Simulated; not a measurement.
**LiMnO₂: density, localisation and related maps**

```cif
data_structure
_symmetry_space_group_name_H-M 'P 1'
_symmetry_Int_Tables_number 1
_cell_length_a 9.9214
_cell_length_b 3.0222
_cell_length_c 5.2347
_cell_angle_alpha 90.000
_cell_angle_beta 100.129
_cell_angle_gamma 90.000
_cell_volume 154.51
loop_
_atom_site_label
_atom_site_type_symbol
_atom_site_fract_x
_atom_site_fract_y
_atom_site_fract_z
_atom_site_occupancy
Li1 Li 0.25000 0.50000 0.25000 1
Li2 Li 0.75000 0.00000 0.25000 1
Mn1 Mn 0.00000 0.00000 0.00000 1
Mn2 Mn 0.50000 0.50000 0.00000 1
O1 O 0.38637 0.00000 0.12879 1
O2 O 0.88637 0.50000 0.12879 1
O3 O 0.11363 0.00000 0.37121 1
O4 O 0.61363 0.50000 0.37121 1
Li3 Li 0.25000 0.00000 0.75000 1
Li4 Li 0.75000 0.50000 0.75000 1
Mn3 Mn 0.00000 0.50000 0.50000 1
Mn4 Mn 0.50000 0.00000 0.50000 1
O5 O 0.38637 0.50000 0.62879 1
O6 O 0.88637 0.00000 0.62879 1
O7 O 0.11363 0.50000 0.87121 1
O8 O 0.61363 0.00000 0.87121 1
```

Space group R-3m; a structure from a database of computed crystals, not necessarily the ambient phase; not relaxed (largest force 0.6 eV/Å); computed pressure about −8 GPa in this cell; spin-polarised.

All numbers below come from DFT PBE, scalar-relativistic, plane waves, PAW.

In a PAW calculation such maps are meaningful between the atoms, not at the nuclei.

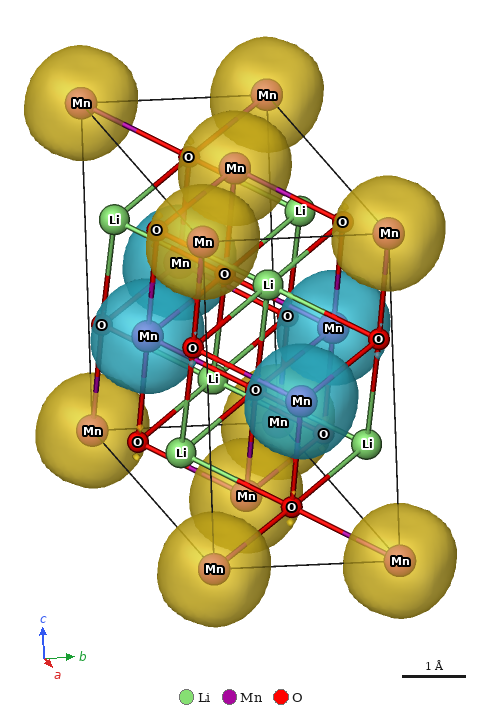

Figure 1. Isosurfaces of the spin density at +0.2 (yellow) and −0.2 e/Å³ (cyan), seen slightly off an axis. Sticks mark near contacts.

Q: Where is the spin, and how is it ordered?

A: The spin density sits on Mn: +3.3 μB (×2) and −3.3 μB (×2) in one cell of 16 atoms: antiferromagnetic in this solution, which needn't be the ground state, with some nearest magnetic neighbours parallel and some opposed. The cell of the calculation (8 atoms) carries 0.0 μB of net spin moment.

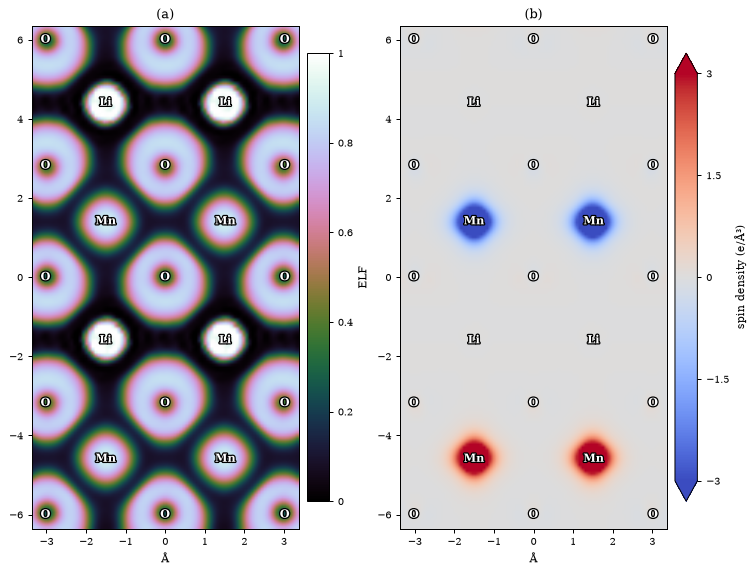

Figure 2. (a) ELF; (b) spin density on the (101) plane of the cell of the magnetic structure.

Q: Interpret the plot.

A: Atoms in the plane: Li, Mn and O.
Mn–O (2.07 Å): the ELF peaks at about 0.80 in the valence shell of O, 0.6 Å from its nucleus, and is about 0.20 at the midpoint; no localised pair shows between them.
Li–O (2.20 Å): the ELF peaks at about 0.85 in the valence shell of O, 0.6 Å from its nucleus, and is about 0.45 at the midpoint.
The features right at Li and Mn lie inside the PAW spheres, where the map follows smoothed inner orbitals and isn't to be read closely.

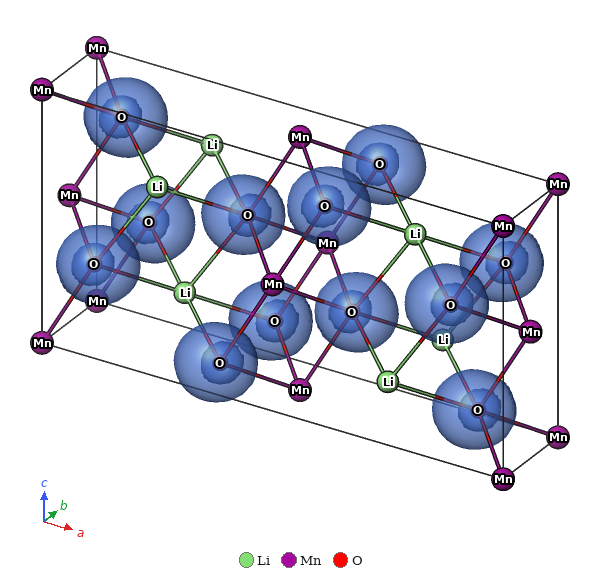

Figure 3. Isosurface of the electron localisation function at 0.75 (blue), seen slightly off an axis. Core shells and regions of very low density are left out. Sticks mark near contacts.

Q: What do the ELF domains correspond to?

A: The ELF exceeds this value in eight regions wrapped around O (the valence shell of each), counted in one cell of 16 atoms. Any copies at cell faces, edges or corners count once.

Q: Does the calculation give a band gap?

A: It has no gap at the Fermi level in this calculation; for some compounds with open d or f shells that is a failure of the functional, or of the magnetic order tried, and not a property.

Timing: the PBE single point behind this (8 atoms in its input) took 2.5 min (wall time) on one thread of Intel Xeon 6975P-C (Granite Rapids), with a peak memory of 2.2 GiB. The command was `dft run input.yaml --threads 1 --pin off --max-ram 2560MiB --backend cpu --events-out ev --progress --plain --runs-dir out`. The host was shared with other jobs. The program was a development build.
